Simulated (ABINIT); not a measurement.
**Run report: PtS$_{2}$, G0W0 calculation (part 3 of 3)**

Continued. System: PtS$_{2}$ (P-3m1, 3 atoms in the cell). Method: Kohn-Sham DFT of a periodic cell, PBE, PseudoDojo NC SR PBE v0.4.1 standard, G0W0, no spin polarisation (ABINIT 10.8.3); cutoff 952.4 eV, 5×5×3 k-mesh, fixed occupations. The structure derives from an entry of the Crystallography Open Database.

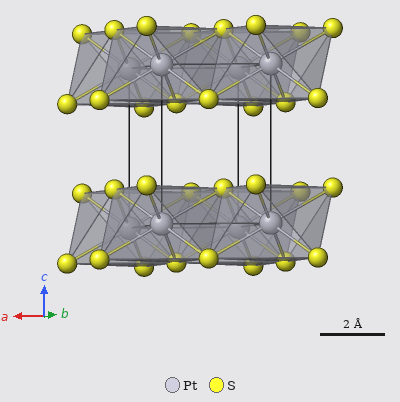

Fig. 1: The input geometry (polyhedral view of the cell of the calculation, seen at an oblique angle; polyhedra are completed across the faces of the cell). An atom can appear more than once, as a periodic image.

## Output, continued
```
--------------------------------------------------------------------------------

 ==== K-mesh for the wavefunctions ====
 Number of points in the irreducible wedge :    12
 Reduced coordinates and weights :

     1)     0.00000000E+00  0.00000000E+00  0.00000000E+00       0.01333
     2)     2.00000000E-01  0.00000000E+00  0.00000000E+00       0.08000
     3)     4.00000000E-01  0.00000000E+00  0.00000000E+00       0.08000
     4)     2.00000000E-01  2.00000000E-01  0.00000000E+00       0.08000
     5)     4.00000000E-01  2.00000000E-01  0.00000000E+00       0.08000
     6)     0.00000000E+00  0.00000000E+00  3.33333333E-01       0.02667
     7)     2.00000000E-01  0.00000000E+00  3.33333333E-01       0.08000
     8)     4.00000000E-01  0.00000000E+00  3.33333333E-01       0.08000
     9)    -4.00000000E-01  0.00000000E+00  3.33333333E-01       0.08000
    10)    -2.00000000E-01  0.00000000E+00  3.33333333E-01       0.08000
    11)     2.00000000E-01  2.00000000E-01  3.33333333E-01       0.16000
    12)     4.00000000E-01  2.00000000E-01  3.33333333E-01       0.16000

 Together with 12 symmetry operations and time-reversal symmetry
 yields    75 points in the full Brillouin Zone.

 ==== Q-mesh for the screening function ====
 Number of points in the irreducible wedge :    12
 Reduced coordinates and weights :

     1)     0.00000000E+00  0.00000000E+00  0.00000000E+00       0.01333
     2)     2.00000000E-01  0.00000000E+00  0.00000000E+00       0.08000
     3)     4.00000000E-01  0.00000000E+00  0.00000000E+00       0.08000
     4)     2.00000000E-01  2.00000000E-01  0.00000000E+00       0.08000
     5)     4.00000000E-01  2.00000000E-01  0.00000000E+00       0.08000
     6)     0.00000000E+00  0.00000000E+00  3.33333333E-01       0.02667
     7)     2.00000000E-01  0.00000000E+00  3.33333333E-01       0.08000
     8)     4.00000000E-01  0.00000000E+00  3.33333333E-01       0.08000
     9)    -4.00000000E-01  0.00000000E+00  3.33333333E-01       0.08000
    10)    -2.00000000E-01  0.00000000E+00  3.33333333E-01       0.08000
    11)     2.00000000E-01  2.00000000E-01  3.33333333E-01       0.16000
    12)     4.00000000E-01  2.00000000E-01  3.33333333E-01       0.16000

 Together with 12 symmetry operations and time-reversal symmetry
 yields    75 points in the full Brillouin Zone.

 setmesh: FFT mesh size selected  =    20x   20x   32
          total number of points  =        12800

 vcoul_init : cutoff-mode = AUXILIARY_FUNCTION
 q-points for optical limit:   1
     1)      0.000010    0.000020    0.000030

 Number of electrons calculated from density =   29.9946; Expected =   30.0000
 average of density, n =  0.081133
 r_s =    1.4330
 omega_plasma =   27.4760 [eV]

 calculating chi0 at frequencies [eV] :
  1    0.000000E+00    0.000000E+00
  2    0.000000E+00    2.747605E+01

--------------------------------------------------------------------------------
  q-point number  1        q = ( 0.000000, 0.000000, 0.000000) [r.l.u.]
--------------------------------------------------------------------------------
 For q-point:  0.000010 0.000020 0.000030
  dielectric constant =  14.5824
  dielectric constant without local fields =  17.2585

  Average fulfillment of the sum rule on Im[epsilon] for q-point    1 :     83.42  [%]
--------------------------------------------------------------------------------
  q-point number  2        q = ( 0.200000, 0.000000, 0.000000) [r.l.u.]
--------------------------------------------------------------------------------
  Average fulfillment of the sum rule on Im[epsilon] for q-point    2 :     91.62  [%]

--------------------------------------------------------------------------------
  q-point number  3        q = ( 0.400000, 0.000000, 0.000000) [r.l.u.]
--------------------------------------------------------------------------------
  Average fulfillment of the sum rule on Im[epsilon] for q-point    3 :     87.08  [%]

--------------------------------------------------------------------------------
  q-point number  4        q = ( 0.200000, 0.200000, 0.000000) [r.l.u.]
--------------------------------------------------------------------------------
  Average fulfillment of the sum rule on Im[epsilon] for q-point    4 :     87.82  [%]

--------------------------------------------------------------------------------
  q-point number  5        q = ( 0.400000, 0.200000, 0.000000) [r.l.u.]
--------------------------------------------------------------------------------
  Average fulfillment of the sum rule on Im[epsilon] for q-point    5 :     86.27  [%]

--------------------------------------------------------------------------------
  q-point number  6        q = ( 0.000000, 0.000000, 0.333333) [r.l.u.]
--------------------------------------------------------------------------------
  Average fulfillment of the sum rule on Im[epsilon] for q-point    6 :     91.63  [%]

--------------------------------------------------------------------------------
  q-point number  7        q = ( 0.200000, 0.000000, 0.333333) [r.l.u.]
--------------------------------------------------------------------------------
  Average fulfillment of the sum rule on Im[epsilon] for q-point    7 :     89.46  [%]

--------------------------------------------------------------------------------
  q-point number  8        q = ( 0.400000, 0.000000, 0.333333) [r.l.u.]
--------------------------------------------------------------------------------
  Average fulfillment of the sum rule on Im[epsilon] for q-point    8 :     86.72  [%]

--------------------------------------------------------------------------------
  q-point number  9        q = (-0.400000, 0.000000, 0.333333) [r.l.u.]
--------------------------------------------------------------------------------
  Average fulfillment of the sum rule on Im[epsilon] for q-point    9 :     86.62  [%]

--------------------------------------------------------------------------------
  q-point number 10        q = (-0.200000, 0.000000, 0.333333) [r.l.u.]
--------------------------------------------------------------------------------
  Average fulfillment of the sum rule on Im[epsilon] for q-point   10 :     89.37  [%]

--------------------------------------------------------------------------------
  q-point number 11        q = ( 0.200000, 0.200000, 0.333333) [r.l.u.]
--------------------------------------------------------------------------------
  Average fulfillment of the sum rule on Im[epsilon] for q-point   11 :     87.22  [%]

--------------------------------------------------------------------------------
  q-point number 12        q = ( 0.400000, 0.200000, 0.333333) [r.l.u.]
--------------------------------------------------------------------------------
  Average fulfillment of the sum rule on Im[epsilon] for q-point   12 :     86.16  [%]

================================================================================
== DATASET  4 ==================================================================

--- !DatasetInfo
iteration_state: {dtset: 4, }
dimensions: {natom: 3, nkpt: 12, mband: 170, nsppol: 1, nspinor: 1, nspden: 1, mpw: 3671, }
cutoff_energies: {ecut:  35.0, pawecutdg:  -1.0, }
electrons: {nelect:   3.00000000E+01, charge:   0.00000000E+00, occopt:   1.00000000E+00, tsmear:   1.00000000E-02, }
meta: {optdriver: 4, gwcalctyp: 0, }
...

 mkfilename : getwfk/=0, take file _WFK from output of DATASET   2.

 mkfilename : getden/=0, take file _DEN from output of DATASET   1.

 mkfilename : getscr/=0, take file _SCR from output of DATASET   3.

 Exchange-correlation functional for the present dataset will be:
  GGA: Perdew-Burke-Ernzerhof functional - ixc=11
  J.P.Perdew, K.Burke, M.Ernzerhof, PRL 77, 3865 (1996)

 SIGMA: Calculation of the GW corrections

 Based on a program developped by R.W. Godby, V. Olevano, G. Onida, and L. Reining.
 Incorporated in ABINIT by V. Olevano, G.-M. Rignanese, and M. Torrent.

 Real(R)+Recip(G) space primitive vectors, cartesian coordinates (Bohr,Bohr^-1):
 R(1)=  6.6956776  0.0000000  0.0000000  G(1)=  0.1493501  0.0862273  0.0000000
 R(2)= -3.3478388  5.7986269  0.0000000  G(2)=  0.0000000  0.1724546  0.0000000
 R(3)=  0.0000000  0.0000000  9.5219520  G(3)=  0.0000000  0.0000000  0.1050205
 Unit cell volume ucvol=  3.6969680E+02 bohr^3
 Angles (23,13,12)=  9.00000000E+01  9.00000000E+01  1.20000000E+02 degrees

--- Pseudopotential description ------------------------------------------------
- pspini: atom type   1  psp file is ./Pt.upf
  78.00000  18.00000  171031                  znucl, zion, pspdat
12 -101130 3 -1 1374                          pspcod,pspxc,lmax,lloc,mmax
     nproj     2     2     2     2

- pspini: atom type   2  psp file is ./S.upf
  16.00000   6.00000  171031                  znucl, zion, pspdat
12 -101130 2 -1 1146                          pspcod,pspxc,lmax,lloc,mmax
     nproj     2     2     2     0

--------------------------------------------------------------------------------

 ==== K-mesh for the wavefunctions ====
 Number of points in the irreducible wedge :    12
 Reduced coordinates and weights :

     1)     0.00000000E+00  0.00000000E+00  0.00000000E+00       0.01333
     2)     2.00000000E-01  0.00000000E+00  0.00000000E+00       0.08000
     3)     4.00000000E-01  0.00000000E+00  0.00000000E+00       0.08000
     4)     2.00000000E-01  2.00000000E-01  0.00000000E+00       0.08000
     5)     4.00000000E-01  2.00000000E-01  0.00000000E+00       0.08000
     6)     0.00000000E+00  0.00000000E+00  3.33333333E-01       0.02667
     7)     2.00000000E-01  0.00000000E+00  3.33333333E-01       0.08000
     8)     4.00000000E-01  0.00000000E+00  3.33333333E-01       0.08000
     9)    -4.00000000E-01  0.00000000E+00  3.33333333E-01       0.08000
    10)    -2.00000000E-01  0.00000000E+00  3.33333333E-01       0.08000
    11)     2.00000000E-01  2.00000000E-01  3.33333333E-01       0.16000
    12)     4.00000000E-01  2.00000000E-01  3.33333333E-01       0.16000

 Together with 12 symmetry operations and time-reversal symmetry
 yields    75 points in the full Brillouin Zone.

 ==== Q-mesh for screening function ====
 Number of points in the irreducible wedge :    12
 Reduced coordinates and weights :

     1)     0.00000000E+00  0.00000000E+00  0.00000000E+00       0.01333
     2)     2.00000000E-01  0.00000000E+00  0.00000000E+00       0.08000
     3)     4.00000000E-01  0.00000000E+00  0.00000000E+00       0.08000
     4)     2.00000000E-01  2.00000000E-01  0.00000000E+00       0.08000
     5)     4.00000000E-01  2.00000000E-01  0.00000000E+00       0.08000
     6)     0.00000000E+00  0.00000000E+00  3.33333333E-01       0.02667
     7)     2.00000000E-01  0.00000000E+00  3.33333333E-01       0.08000
     8)     4.00000000E-01  0.00000000E+00  3.33333333E-01       0.08000
     9)    -4.00000000E-01  0.00000000E+00  3.33333333E-01       0.08000
    10)    -2.00000000E-01  0.00000000E+00  3.33333333E-01       0.08000
    11)     2.00000000E-01  2.00000000E-01  3.33333333E-01       0.16000
    12)     4.00000000E-01  2.00000000E-01  3.33333333E-01       0.16000

 Together with 12 symmetry operations and time-reversal symmetry
 yields    75 points in the full Brillouin Zone.

 vcoul_init : cutoff-mode = AUXILIARY_FUNCTION
 q-points for optical limit:   1
     1)      0.000010    0.000020    0.000030
 setmesh: FFT mesh size selected  =    32x   32x   54
          total number of points  =        55296

 Number of electrons calculated from density =   30.0000; Expected =   30.0000
 average of density, n =  0.081148
 r_s =    1.4329
 omega_plasma =   27.4785 [eV]

 === KS Band Gaps ===
  >>>> For spin  1
   Minimum direct gap =   1.4121 [eV], located at k-point      :  -0.2000  0.0000  0.3333
   Fundamental gap    =   1.3155 [eV], Top of valence bands at :   0.0000  0.0000  0.0000
                                       Bottom of conduction at :   0.2000  0.2000  0.0000
 SIGMA fundamental parameters:
 PLASMON POLE MODEL  2
 number of plane-waves for SigmaX                 3631
 number of plane-waves for SigmaC and W            427
 number of plane-waves for wavefunctions          3631
 number of bands                                   170
 number of independent spin polarizations            1
 number of spinorial components                      1
 number of k-points in IBZ                          12
 number of q-points in IBZ                          12
 number of symmetry operations                      12
 number of k-points in BZ                           75
 number of q-points in BZ                           75
 number of frequencies for dSigma/dE                 9
 frequency step for dSigma/dE [eV]                0.25
 number of omega for Sigma on real axis              0
 max omega for Sigma on real axis  [eV]           0.00
 zcut for avoiding poles [eV]                     0.10

 EPSILON^-1 parameters (SCR file):
 dimension of the eps^-1 matrix on file            427
 dimension of the eps^-1 matrix used               427
 number of plane-waves for wavefunctions          1663
 number of bands                                   170
 number of q-points in IBZ                          12
 number of frequencies                               2
 number of real frequencies                          1
 number of imag frequencies                          1

 matrix elements of self-energy operator (all in [eV])

 Perturbative Calculation

--- !SelfEnergy_ee
iteration_state: {dtset: 4, }
kpoint     : [   0.000,    0.000,    0.000, ]
spin       : 1
KS_gap     :    2.586
QP_gap     :    3.606
Delta_QP_KS:    1.020
data: !SigmaeeData |
     Band     E0 <VxcDFT>   SigX SigC(E0)      Z dSigC/dE  Sig(E)    E-E0       E
       15   7.625 -13.612 -15.086   0.426   0.828  -0.207 -14.481  -0.869   6.756
       16  10.210 -16.797 -13.003  -3.612   0.829  -0.206 -16.646   0.151  10.361
       17  10.210 -16.797 -13.003  -3.612   0.829  -0.206 -16.646   0.151  10.361
...

--- !SelfEnergy_ee
iteration_state: {dtset: 4, }
kpoint     : [   0.200,    0.200,    0.000, ]
spin       : 1
KS_gap     :    1.566
QP_gap     :    2.364
Delta_QP_KS:    0.798
data: !SigmaeeData |
     Band     E0 <VxcDFT>   SigX SigC(E0)      Z dSigC/dE  Sig(E)    E-E0       E
       15   7.374 -16.056 -18.558   1.612   0.828  -0.208 -16.792  -0.736   6.637
       16   8.940 -16.046 -12.370  -3.602   0.833  -0.201 -15.985   0.061   9.001
...

--- !SelfEnergy_ee
iteration_state: {dtset: 4, }
kpoint     : [  -0.200,    0.000,    0.333, ]
spin       : 1
KS_gap     :    1.412
QP_gap     :    2.113
Delta_QP_KS:    0.701
data: !SigmaeeData |
     Band     E0 <VxcDFT>   SigX SigC(E0)      Z dSigC/dE  Sig(E)    E-E0       E
       15   7.593 -16.572 -18.852   1.502   0.828  -0.208 -17.216  -0.644   6.950
       16   9.006 -16.601 -13.261  -3.272   0.832  -0.202 -16.545   0.057   9.062
...

== END DATASET(S) ==============================================================
================================================================================

 -outvars: echo values of variables after computation  --------
            acell      6.6956776093E+00  6.6956776093E+00  9.5219520032E+00 Bohr
           etotal1    -1.5269848802E+02
           etotal3     0.0000000000E+00
           etotal4     0.0000000000E+00
            fcart1    -1.0723914263E-28 -8.0488912226E-28 -0.0000000000E+00
                      -4.2895657053E-28  1.2382909573E-28 -2.4594634080E-02
                       5.3619571317E-28  6.8106002653E-28  2.4594634080E-02
            fcart3     0.0000000000E+00  0.0000000000E+00  0.0000000000E+00
                       0.0000000000E+00  0.0000000000E+00  0.0000000000E+00
                       0.0000000000E+00  0.0000000000E+00  0.0000000000E+00
            fcart4     0.0000000000E+00  0.0000000000E+00  0.0000000000E+00
                       0.0000000000E+00  0.0000000000E+00  0.0000000000E+00
                       0.0000000000E+00  0.0000000000E+00  0.0000000000E+00
            rprim      1.0000000000E+00  0.0000000000E+00  0.0000000000E+00
                      -5.0000000000E-01  8.6602540380E-01  0.0000000000E+00
                       0.0000000000E+00  0.0000000000E+00  1.0000000000E+00
           strten1    -3.7987673009E-04 -3.7987673043E-04 -3.0872320102E-04
                       0.0000000000E+00  0.0000000000E+00  0.0000000000E+00
           strten3     0.0000000000E+00  0.0000000000E+00  0.0000000000E+00
                       0.0000000000E+00  0.0000000000E+00  0.0000000000E+00
           strten4     0.0000000000E+00  0.0000000000E+00  0.0000000000E+00
                       0.0000000000E+00  0.0000000000E+00  0.0000000000E+00
           xangst      0.0000000000E+00  0.0000000000E+00  0.0000000000E+00
                       1.7716000000E+00  1.0228337369E+00  3.8949924000E+00
                      -6.5562370348E-17  2.0456674738E+00  1.1438076000E+00
             xred      0.0000000000E+00  0.0000000000E+00  0.0000000000E+00
                       6.6666666667E-01  3.3333333333E-01  7.7300000000E-01
                       3.3333333333E-01  6.6666666667E-01  2.2700000000E-01
 Calculation completed.
```

The run was set up as follows.

## The input
```
# Datasets
ndtset 4

# Pseudopotentials
pp_dirpath "./"
pseudos "Pt.upf, S.upf"

# Structure
acell 3.5432 3.5432 5.0388 Angstrom
rprim
     1.0000000000     0.0000000000     0.0000000000
    -0.5000000000     0.8660254038     0.0000000000
     0.0000000000     0.0000000000     1.0000000000
ntypat 2
znucl 78 16
natom 3
typat 1 2 2
xred
            0.0            0.0            0.0
            2/3            1/3   0.7730000000
            1/3            2/3   0.2270000000

# Plane-wave basis
ecut 35.0

# k points
kptopt 1
ngkpt 5 5 3
nshiftk 1
shiftk 0.0 0.0 0.0
istwfk *1

# Exchange and correlation
ixc 11

# Bands and occupations
occopt 1

# SCF cycle
nstep 80
diemac 6.0

# Output
iomode 3
prteig 0
prtebands 0

# Dataset 1: ground state
nband1 15
tolvrs1 1.0e-12
prtden1 1
prtwf1 0

# Dataset 2: empty bands at fixed density
iscf2 -2
getden2 1
nband2 186
nbdbuf2 16
tolwfr2 1.0e-12
nstep2 120
prtden2 0

# Dataset 3: screening
optdriver3 3
getwfk3 2
nband3 170
ecuteps3 8.0
ecutwfn3 21.0
inclvkb3 2
ppmodel3 2
nfreqim3 0

# Dataset 4: self-energy
optdriver4 4
getwfk4 2
nband4 170
ecuteps4 8.0
ecutsigx4 35.0
ecutwfn4 35.0
symsigma4 1
getscr4 3
getden4 1
ppmodel4 2
gw_qprange4 0
```

Command:
```bash
mpirun --bind-to none -np 4 abinit run.abi > log 2>&1
```

## Key numbers

| quantity | value |
| --- | --- |
| outcome | converged |
| space group (tolerance 0.01 Å) | P-3m1 (164) |
| electrons treated | 30 |
| quasiparticle gap | 2.05 eV |
| gap on the k-point mesh | 1.32 eV |
| hardware | 4 threads of Arm Neoverse V1, 24 GiB of memory available, shared host |

Further notes kept with the run: Slow version without MPI-IO support. Processors send data to master. Points of doubt noted for this run: bands and screening cutoff small; cutoff too low for stress. Spin–orbit coupling is left out, which matters for Pt.
